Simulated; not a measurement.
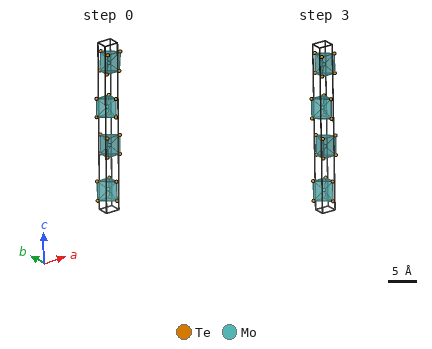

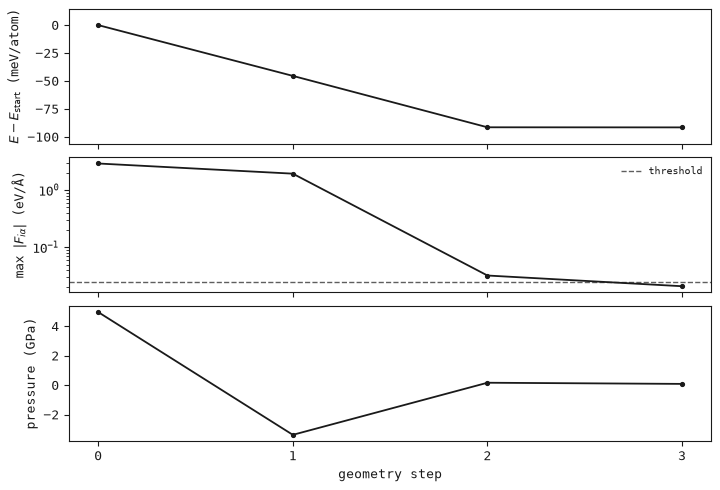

First and last geometry of a relaxation of a crystal of Te₂Mo (set up in P1) (coarse preliminary run), with the history of the run. The picture is a polyhedral view of the cell of the calculation, reduced to other axes, seen slightly off an axis. Lengths and directions refer to the drawn axes.

Theory: DFT PBE, scalar-relativistic, plane waves, PAW.

Input
```yaml
crystal:
  lattice:
    - [3.5636849801, -0.0224483643, 0.0189806514]
    - [-1.8012833438, 3.0687704356, 0.0450483369]
    - [0.1623452297, 0.538644552, 30.6115112091]
  atoms:
    - { symbol: Te, position: [0.3147317374, 0.6530286064, 0.3187826338] }
    - { symbol: Te, position: [0.3197148306, 0.6494295612, 0.8169541302] }
    - { symbol: Te, position: [0.6857102106, 0.3589895979, 0.0664946654] }
    - { symbol: Te, position: [0.6593957652, 0.3383816684, 0.5681155315] }
    - { symbol: Te, position: [0.3244800678, 0.6601857295, 0.4328740248] }
    - { symbol: Te, position: [0.3941449325, 0.6841542499, 0.9321881517] }
    - { symbol: Te, position: [0.653180345, 0.3507837877, 0.1823913181] }
    - { symbol: Te, position: [0.6473133099, 0.3105868345, 0.6790479569] }
    - { symbol: Mo, position: [0.3533554547, 0.6748664455, 0.1283784941] }
    - { symbol: Mo, position: [0.3161940537, 0.6540622247, 0.6250005996] }
    - { symbol: Mo, position: [0.6658836198, 0.3266236172, 0.3785841887] }
    - { symbol: Mo, position: [0.6658956729, 0.3389076772, 0.8711883052] }
basis:
  ecutwfc: 420
kpoints:
  mp_grid: { grid: [6, 6, 1] }
hamiltonian:
  xc: pbe
scf:
  occupations: { method: gaussian, width: 0.1 }
  lower_state_search: "off"
output:
  forces: true
  stress: true
  eigenvalues: true
relax:
  adjacent_minimum: "off"
  f_tol: 0.025
  max_steps: 60
  cell: { stress_tol: 0.25 }
```

Run as
```bash
dft run input.yaml --threads 1 --pin off --max-ram 2560MiB --backend cpu --events-out ev --progress --plain --runs-dir out
```

Question: Did the run converge, and what did it change?

Answer: The run was cut off at its time limit before it had confirmed the relaxation, so the last structure need not be the relaxed one. Over 3 geometry steps the energy falls by 91.5 meV per atom. The largest force component goes from 2.9 to 0.021 eV/Å. Pressure: 4.96 GPa at the start and 0.09 GPa at the end. Te8 moves most relative to the cell: 0.18 Å along [1 1 1]. Largest moves by element: Te 0.18 Å, Mo 0.09 Å. Cell: a 3.520 → 3.554 Å (+1.0 %), b 3.559 → 3.554 Å (−0.1 %), c 30.617 → 30.445 Å (−0.6 %), α 88.6° → 89.8°, β 87.9° → 89.9°, γ 60.5° → 60.0°. Volume −0.1 %. Some distances before and after: Te6–Mo12 2.948 → 2.736 Å, Te7–Mo9 2.531 → 2.735 Å, Te2–Mo12 2.569 → 2.735 Å, Te5–Mo11 2.584 → 2.736 Å. Among the angles between lasting bonds that change: Te2–Mo12–Te6 129.3° → 135.9°, Mo12–Te2–Mo12 86.8° → 81.0°, Te2–Mo12–Te2 86.8° → 81.0°. The space group stays P1 (No. 1). Cost: 8.3 min on 1 thread of Arm Neoverse V1, with other jobs on the host, peak memory 0.98 GiB.

Limits of the set-up: layers or molecules are held without a dispersion correction, so any spacing between them is unreliable.
